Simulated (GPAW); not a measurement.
# ScS (Fm-3m) in GPAW: notebook

Aim: see how the results for ScS move with the level of theory and the settings. Levels: RPBE+D4, revPBE+D3(BJ), revPBE+D4. Tasks: relaxation of cell and atoms.

Program: GPAW 26.7.0. These are calculated values, not measurements. Logs are shortened: lines on timing, memory, paths and dates and some standing lists are left out, and cuts for length are marked. The log counts tension as positive stress, the text compression.

## Step 1: The structure

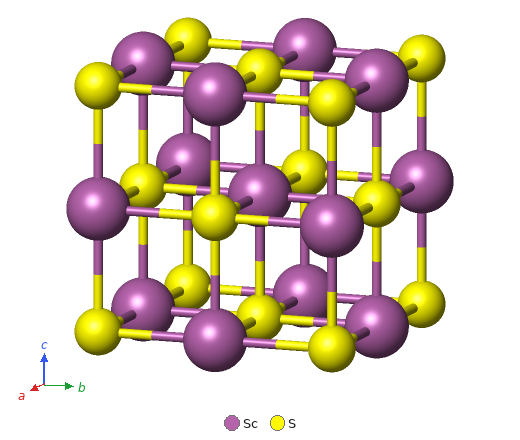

The structure, seen slightly off an axis (scandium pink, sulfur yellow).

## Step 2: Relaxation of cell and atoms, RPBE+D4, target pressure 1 GPa, at which the enthalpy is minimised

run.py reads:

```python
from ase.calculators.mixing import SumCalculator
from ase.filters import FrechetCellFilter
from ase.io import read, write
from ase.optimize import BFGS
from ase.units import GPa
from dftd4.ase import DFTD4
from gpaw import GPAW, PW

atoms = read('POSCAR')

calc = GPAW(mode=PW(600),
            xc='RPBE',
            kpts={'size': (9, 9, 9), 'gamma': True},
            occupations={'name': 'fermi-dirac', 'width': 0.05},
            nbands=19,
            convergence={'density': 1e-05, 'forces': 0.0001},
            maxiter=150,
            txt='gpaw.txt')
atoms.calc = SumCalculator([calc, DFTD4(method='rpbe')])
opt = BFGS(FrechetCellFilter(atoms, scalar_pressure=1 * GPa), trajectory='relax.traj', logfile='-')
done = opt.run(fmax=0.05, steps=100)
calc.write('gs.gpw')
write('result.traj', atoms)
print('Converged:', done)
print('Cell:', atoms.cell.cellpar().round(4))
print('Volume:', round(atoms.get_volume(), 4))
print(atoms.get_scaled_positions().round(5))
```

POSCAR reads:

```
ScS
1.0
    0.0000000000      2.5830000000      2.5830000000
    2.5830000000      0.0000000000      2.5830000000
    2.5830000000      2.5830000000      0.0000000000
Sc S
1 1
Direct
    0.5000000000      0.5000000000      0.5000000000
    0.0000000000      0.0000000000      0.0000000000
```

Potentials or basis: the program's PAW data sets (release 1.2.1) made for this functional, pw.

Run with:

```
OMP_NUM_THREADS=1 python run.py
```

gpaw.txt:

```text
__  _  _
 | _ |_)|_||  |
 |__||  | ||/\| - 26.7.0

Input parameters:
  mode=PW(ecut=600.0),
  convergence={'density': 1e-05, 'forces': 0.0001},
  kpts=MonkhorstPack(size=(9, 9, 9), gamma=True),
  maxiter=150,
  nbands=19,
  occupations=Occupations(name='fermi-dirac', width=0.05),
  xc=XC(name='RPBE')

Diagonalizing LCAO Hamiltonian
Converting LCAO to pw mode

               Sc

       S

Atoms  # Å, Bohr magnetons
|   | symbol |        x |        y |        z |    initial magnetic moments |
|---|--------|----------|----------|----------|-----------------------------|
| 0 |     Sc | 2.583000 | 2.583000 | 2.583000 | ( 0.0000,  0.0000,  0.0000) |
| 1 |      S | 0.000000 | 0.000000 | 0.000000 | ( 0.0000,  0.0000,  0.0000) |

Unit cell  # Å
| periodic |        x |        y |        z |  lengths |    angles |
|----------|----------|----------|----------|----------|-----------|
|      yes | 0.000000 | 2.583000 | 2.583000 | 3.652914 | 60.000000 |
|      yes | 2.583000 | 0.000000 | 2.583000 | 3.652914 | 60.000000 |
|      yes | 2.583000 | 2.583000 | 0.000000 | 3.652914 | 60.000000 |

Number of symmetries: 48
[... 51 lines left out ...]

BZ-sampling:
  Number of BZ points: 729
  Number of IBZ points: 35

  Monkhorst-Pack size: [9, 9, 9]
  Monkhorst-Pack shift: [0, 0, 0]

K-points  # in reciprocal-cell coordinates
|     |                                coordinates |     weight |
|-----|--------------------------------------------|------------|
|   0 | (  0.00000000,   0.00000000,   0.00000000) | 0.00137174 |
|   1 | (  0.11111111,   0.11111111,   0.00000000) | 0.00823045 |
|   2 | (  0.11111111,   0.11111111,   0.11111111) | 0.01097394 |
|   3 | (  0.22222222,   0.11111111,   0.11111111) | 0.01646091 |
|   4 | (  0.22222222,   0.22222222,   0.00000000) | 0.00823045 |
|   5 | (  0.22222222,   0.22222222,   0.11111111) | 0.03292181 |
|   6 | (  0.22222222,   0.22222222,   0.22222222) | 0.01097394 |
|   7 | (  0.33333333,   0.22222222,   0.11111111) | 0.03292181 |
|   8 | (  0.33333333,   0.22222222,   0.22222222) | 0.03292181 |
|   9 | (  0.33333333,   0.33333333,  -0.33333333) | 0.01646091 |
| ... |                                            |            |
|  34 | (  0.44444444,   0.44444444,   0.44444444) | 0.01097394 |
[... 165 lines left out ...]
No gap
No difference between direct/indirect transitions

Stress tensor  # eV/Ang^3
|         x |         y |         z |
|-----------|-----------|-----------|
| -0.036177 |  0.000000 |  0.000000 |
|  0.000000 | -0.036177 | -0.000000 |
|  0.000000 | -0.000000 | -0.036177 |

Forces  # eV/Ang
|       x |        y |        z |
|---------|----------|----------|
| 0.00000 | -0.00000 | -0.00000 |  # Sc   0
| 0.00000 |  0.00000 |  0.00000 |  # S    1

Diagonalizing LCAO Hamiltonian
Converting LCAO to pw mode

               Sc

       S

Atoms  # Å, Bohr magnetons
|   | symbol |         x |         y |        z |    initial magnetic moments |
|---|--------|-----------|-----------|----------|-----------------------------|
| 0 |     Sc |  2.577281 |  2.577281 | 2.577281 | ( 0.0000,  0.0000,  0.0000) |
| 1 |      S | -0.000000 | -0.000000 | 0.000000 | ( 0.0000,  0.0000,  0.0000) |

Unit cell  # Å
| periodic |        x |        y |        z |  lengths |    angles |
|----------|----------|----------|----------|----------|-----------|
|      yes | 0.000000 | 2.577281 | 2.577281 | 3.644825 | 59.999998 |
|      yes | 2.577281 | 0.000000 | 2.577281 | 3.644825 | 59.999998 |
|      yes | 2.577281 | 2.577281 | 0.000000 | 3.644825 | 59.999998 |

Number of symmetries: 12
Symmetry operations  # r_c * U_cc + t_c -> r_c
|    | kind |            matrix            |
|----|------|------------------------------|
|  0 |  E   |  1, 0, 0,  0, 1, 0,  0, 0, 1 |
|  1 |  σ   |  1, 0, 0,  0, 0, 1,  0, 1, 0 |
|  2 |  σ   |  0, 1, 0,  1, 0, 0,  0, 0, 1 |
|  3 |  C3  |  0, 1, 0,  0, 0, 1,  1, 0, 0 |
|  4 |  C3  |  0, 0, 1,  1, 0, 0,  0, 1, 0 |
|  5 |  σ   |  0, 0, 1,  0, 1, 0,  1, 0, 0 |
|  6 |  C2  |  0, 0,-1,  0,-1, 0, -1, 0, 0 |
|  7 |  S6  |  0, 0,-1, -1, 0, 0,  0,-1, 0 |
|  8 |  S6  |  0,-1, 0,  0, 0,-1, -1, 0, 0 |
|  9 |  C2  |  0,-1, 0, -1, 0, 0,  0, 0,-1 |
| 10 |  C2  | -1, 0, 0,  0, 0,-1,  0,-1, 0 |
| 11 |  i   | -1, 0, 0,  0,-1, 0,  0, 0,-1 |
[... 188 lines left out ...]
No gap
No difference between direct/indirect transitions

Stress tensor  # eV/Ang^3
|         x |         y |         z |
|-----------|-----------|-----------|
| -0.041099 |  0.000000 |  0.000000 |
|  0.000000 | -0.041099 |  0.000000 |
|  0.000000 |  0.000000 | -0.041099 |

Forces  # eV/Ang
|        x |        y |        z |
|----------|----------|----------|
|  0.00000 | -0.00000 | -0.00000 |  # Sc   0
| -0.00000 |  0.00000 | -0.00000 |  # S    1

Interpolating wave functions to new cell

               Sc

       S

Atoms  # Å, Bohr magnetons
|   | symbol |        x |        y |        z |    initial magnetic moments |
|---|--------|----------|----------|----------|-----------------------------|
| 0 |     Sc | 2.559062 | 2.559062 | 2.559062 | ( 0.0000,  0.0000,  0.0000) |
| 1 |      S | 0.000000 | 0.000000 | 0.000000 | ( 0.0000,  0.0000,  0.0000) |

Unit cell  # Å
| periodic |        x |        y |        z |  lengths |    angles |
|----------|----------|----------|----------|----------|-----------|
|      yes | 0.000000 | 2.559062 | 2.559062 | 3.619060 | 59.999990 |
|      yes | 2.559062 | 0.000000 | 2.559062 | 3.619060 | 59.999990 |
|      yes | 2.559062 | 2.559062 | 0.000000 | 3.619060 | 59.999990 |

Number of symmetries: 12
Symmetry operations  # r_c * U_cc + t_c -> r_c
|    | kind |            matrix            |
|----|------|------------------------------|
|  0 |  E   |  1, 0, 0,  0, 1, 0,  0, 0, 1 |
|  1 |  σ   |  1, 0, 0,  0, 0, 1,  0, 1, 0 |
|  2 |  σ   |  0, 1, 0,  1, 0, 0,  0, 0, 1 |
|  3 |  C3  |  0, 1, 0,  0, 0, 1,  1, 0, 0 |
|  4 |  C3  |  0, 0, 1,  1, 0, 0,  0, 1, 0 |
|  5 |  σ   |  0, 0, 1,  0, 1, 0,  1, 0, 0 |
|  6 |  C2  |  0, 0,-1,  0,-1, 0, -1, 0, 0 |
|  7 |  S6  |  0, 0,-1, -1, 0, 0,  0,-1, 0 |
|  8 |  S6  |  0,-1, 0,  0, 0,-1, -1, 0, 0 |
|  9 |  C2  |  0,-1, 0, -1, 0, 0,  0, 0,-1 |
| 10 |  C2  | -1, 0, 0,  0, 0,-1,  0,-1, 0 |
| 11 |  i   | -1, 0, 0,  0,-1, 0,  0, 0,-1 |
[... 188 lines left out ...]
No gap
No difference between direct/indirect transitions

Stress tensor  # eV/Ang^3
|         x |         y |         z |
|-----------|-----------|-----------|
| -0.057768 |  0.000000 |  0.000000 |
|  0.000000 | -0.057768 |  0.000000 |
|  0.000000 |  0.000000 | -0.057768 |

Forces  # eV/Ang
|        x |        y |       z |
|----------|----------|---------|
|  0.00000 | -0.00000 | 0.00000 |  # Sc   0
| -0.00000 |  0.00000 | 0.00000 |  # S    1

# Writing to gs.gpw (mode='')
```

It took 1.7 min on 1 thread of Arm Neoverse V1, shared host; peak memory 0.24 GiB.

Results:

```yaml
Free_energy: -13.3357 eV
Relaxed_volume: 16.76 Å³/atom
Relaxed_cell: a = 3.619 Å, b = 3.619 Å, c = 3.619 Å, α = 60.00°, β = 60.00°, γ = 60.00°
Space_group_after_relaxing: Fm-3m (No. 225)
Energy_change_on_relaxing_the_enthalpy_is_what_falls: -1.2 meV/atom
Ionic_steps: 3
Pressure_after_relaxing: 1.1 GPa
Band_gap_on_the_k_mesh: none (metal or under the smearing width)
Dispersion_energy_per_atom: -0.804 eV
```

The path:
```csv
step,energy change (eV),largest force (eV/Å),pressure (GPa),volume (Å³)
1,0.0000,0.0000,-1.89,34.47
2,-0.0022,0.0000,-1.21,34.24
3,-0.0024,0.0000,1.08,33.52
```

Final structure:
```
CELL_PARAMETERS angstrom
0.00000 2.55906 2.55906
2.55906 0.00000 2.55906
2.55906 2.55906 0.00000
ATOMIC_POSITIONS crystal
Sc 0.50000 0.50000 0.50000
S 0.00000 0.00000 0.00000
```

Levels at points of the mesh, in eV from the Fermi level:
```tsv
k point	band 5	band 6	band 7	band 8	band 9	band 10	band 11	band 12
(0.00, 0.00, 0.00)	-15.78	-3.03	-3.03	-3.03	-0.33	-0.33	-0.33	0.20
```

Caveat: later steps reuse the first step's grids; an odd number of electrons without spin polarisation forces a metal; a magnetic or distorted state may lie lower. Zero-point motion and thermal expansion aren't in these numbers.

## Step 3: Relaxation of cell and atoms, revPBE+D3(BJ)

run.py reads:

```python
from ase.calculators.mixing import SumCalculator
from ase.filters import FrechetCellFilter
from ase.io import read, write
from ase.optimize import FIRE
from dftd3.ase import DFTD3
from gpaw import GPAW, PW

atoms = read('POSCAR')

calc = GPAW(mode=PW(600),
            xc='revPBE',
            kpts={'size': (9, 9, 9), 'gamma': True},
            occupations={'name': 'fermi-dirac', 'width': 0.05},
            nbands=19,
            convergence={'density': 1e-05, 'forces': 0.0001},
            maxiter=150,
            txt='gpaw.txt')
atoms.calc = SumCalculator([calc, DFTD3(method='revpbe', damping='d3bj')])
opt = FIRE(FrechetCellFilter(atoms), trajectory='relax.traj', logfile='-')
done = opt.run(fmax=0.05, steps=60)
calc.write('gs.gpw')
write('result.traj', atoms)
print('Converged:', done)
print('Cell:', atoms.cell.cellpar().round(4))
print('Volume:', round(atoms.get_volume(), 4))
print(atoms.get_scaled_positions().round(5))
```

POSCAR is that of step 2.

Potentials or basis: the program's PAW data sets (release 1.2.1) made for this functional, pw.

Run with:

```
OMP_NUM_THREADS=1 python run.py
```

Run time: 62 s. Hardware: 1 thread of Arm Neoverse V1, shared host; peak memory 0.22 GiB.

Results (log left out):

```
Free energy                : -13.6233 eV
Relaxed volume             : 16.76 Å³/atom
Relaxed cell               : a = 3.619 Å, b = 3.619 Å, c = 3.619 Å, α = 60.00°, β = 60.00°, γ = 60.00°
Space group after relaxing : Fm-3m (No. 225)
Energy gained by relaxing  : 5.6 meV/atom
Ionic steps                : 4
Pressure after relaxing    : -0.4 GPa
Band gap on the k mesh     : none (metal or under the smearing width)
Dispersion energy per atom : -0.888 eV
```

Step by step:
| step | energy change (eV) | largest force (eV/Å) | pressure (GPa) | volume (Å³) |
| --- | --- | --- | --- | --- |
| 1 | 0.0000 | 0.0000 | -3.36 | 34.47 |
| 2 | -0.0036 | 0.0000 | -2.82 | 34.28 |
| 3 | -0.0084 | 0.0000 | -1.79 | 33.94 |
| 4 | -0.0113 | 0.0000 | -0.40 | 33.51 |

Final structure:
```
CELL_PARAMETERS angstrom
0.00000 2.55888 2.55888
2.55888 0.00000 2.55888
2.55888 2.55888 0.00000
ATOMIC_POSITIONS crystal
Sc 0.50000 0.50000 0.50000
S 0.00000 0.00000 0.00000
```

Levels at points of the mesh, in eV from the Fermi level:
| k point | band 7 | band 8 | band 9 | band 10 | band 11 | band 12 |
| --- | --- | --- | --- | --- | --- | --- |
| (0.00, 0.00, 0.00) | -3.01 | -3.01 | -0.33 | -0.33 | -0.33 | 0.20 |

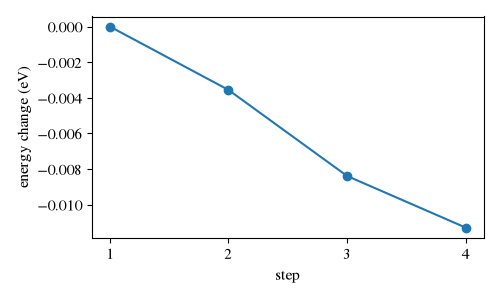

Energy along the run.

Caveat: later steps reuse the first step's grids; an odd number of electrons without spin polarisation forces a metal; a magnetic or distorted state may lie lower. Zero-point motion and thermal expansion aren't in these numbers.

## Step 4: Relaxation of cell and atoms, revPBE+D4

run.py, as its differences from that of step 3:

```diff
@@ -1,9 +1,16 @@
+from ase import Atoms
 from ase.calculators.mixing import SumCalculator
 from ase.filters import FrechetCellFilter
-from ase.io import read, write
+from ase.io import write
 from ase.optimize import FIRE
-from dftd3.ase import DFTD3
+from dftd4.ase import DFTD4
 from gpaw import GPAW, PW
 
-atoms = read('POSCAR')
+atoms = Atoms(['Sc', 'S'],
+              cell=[[0.0, 2.583, 2.583],
+                    [2.583, 0.0, 2.583],
+                    [2.583, 2.583, 0.0]],
+              scaled_positions=[[0.5, 0.5, 0.5],
+                                [0.0, 0.0, 0.0]],
+              pbc=True)
 
@@ -17,3 +24,3 @@
             txt='gpaw.txt')
-atoms.calc = SumCalculator([calc, DFTD3(method='revpbe', damping='d3bj')])
+atoms.calc = SumCalculator([calc, DFTD4(method='revpbe')])
 opt = FIRE(FrechetCellFilter(atoms), trajectory='relax.traj', logfile='-')
```

Run with:

```
OMP_NUM_THREADS=1 python run.py
```

Wall time 2.1 min (1 thread of Arm Neoverse V1, shared host); peak memory 0.23 GiB.

Results (log left out):

- Free energy: -13.2759 eV
- Relaxed volume: 16.95 Å³/atom
- Relaxed cell: a = 3.633 Å, b = 3.633 Å, c = 3.633 Å, α = 60.00°, β = 60.00°, γ = 60.00°
- Space group after relaxing: Fm-3m (No. 225)
- Energy gained by relaxing: 1.9 meV/atom
- Ionic steps: 4
- Pressure after relaxing: -0.2 GPa
- Band gap on the k mesh: none (metal or under the smearing width)
- Dispersion energy per atom: -0.705 eV

Step by step:
```
step  energy change (eV)  largest force (eV/Å)  pressure (GPa)  volume (Å³)
   1              0.0000                0.0000           -1.97        34.47
   2             -0.0012                0.0000           -1.65        34.36
   3             -0.0029                0.0000           -1.04        34.16
   4             -0.0038                0.0000           -0.24        33.90
```

Final structure:
```xyz
2
Lattice="0.0000 2.5688 2.5688 2.5688 0.0000 2.5688 2.5688 2.5688 0.0000" Properties=species:S:1:pos:R:3 pbc="T T T"
Sc    2.5688    2.5688    2.5688
S     0.0000    0.0000    0.0000
```

Levels at points of the mesh, in eV from the Fermi level:
| k point | band 6 | band 7 | band 8 | band 9 | band 10 | band 11 |
| --- | --- | --- | --- | --- | --- | --- |
| (0.00, 0.00, 0.00) | -3.03 | -3.03 | -3.03 | -0.32 | -0.32 | -0.32 |

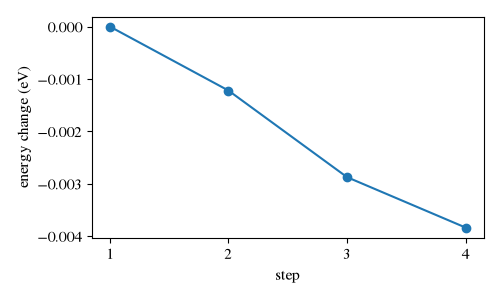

Energy along the run.

Caveat: later steps reuse the first step's grids; an odd number of electrons without spin polarisation forces a metal; a magnetic or distorted state may lie lower.

## Step 5: Overview

```csv
level,cell,optimizer,max steps,target pressure,gap on the mesh (eV),pressure (GPa),V0 (Å³/atom)
RPBE+D4,relaxed to 1 GPa,BFGS,100,1 GPa,none,1.1,-
revPBE+D3(BJ),relaxed,FIRE,60,-,none,-0.4,16.76
revPBE+D4,relaxed,FIRE,60,-,none,-0.2,16.95
```

Alike in all rows: task relaxation of cell and atoms; potentials or basis the program's PAW data sets (release 1.2.1) made for this functional, pw; no spin polarisation; k mesh 9 × 9 × 9; cutoff (eV) 600; smearing fermi-dirac 0.05 eV.

Caveats: later steps reuse the first step's grids; an odd number of electrons without spin polarisation forces a metal; a magnetic or distorted state may lie lower.

Total energies depend on the potentials used, so only differences within one code and one set of settings carry meaning.
